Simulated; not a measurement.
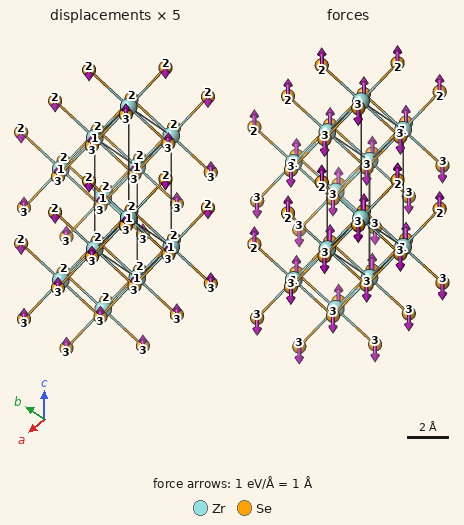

Left: a symmetric starting cell of ZrSe2, with purple arrows for the displacements applied to it (without the part that the change of the cell carries along). Right: the displaced structure with the computed forces. Besides, the cell is strained by +5.2 % along c and −0.8 % across it (volume +3.5 %). A ball-and-stick model of the cell of the calculation, repeated 2 × 1 × 1 with one cell outlined, seen from a free direction.

Method: DFT PBE, scalar-relativistic, plane waves, PAW. (plane-wave cutoff 420 eV; k-point mesh 12 × 12 × 6; occupations gaussian; smearing width 0.05 eV; no spin polarisation)

### How do the forces relate to the distortion?

The Se atoms are displaced by 0.13 Å relative to the cell: Se3 0.13 Å along +c. No relaxation follows. The starting cell wasn't computed here and needn't be at equilibrium, so the pressure needn't be due to the change alone. The pressure is 5.3 GPa (not all of it need come from the change, since the unchanged cell can be under pressure at this level too). The principal stresses (compression positive) are 6.3 GPa along c and 4.7 GPa across it. The largest forces, 1 eV/Å, act on Se2 and Se3; on Se2 it points along +c. The forces point straight back along the displacements (cosine −1.00). Among the bonded contacts that change: Se–Zr 2.684 → 2.642 Å. The space group stays P-3m1 (No. 164).

The PBE single point behind this (3 atoms in its input) took 17 s of wall time on one thread (processor not recorded). Launch command: `dft run input.yaml --threads 1 --pin off --max-ram 1331MiB --backend cpu --events-out ev --progress --plain --runs-dir out`. The program was a development build.
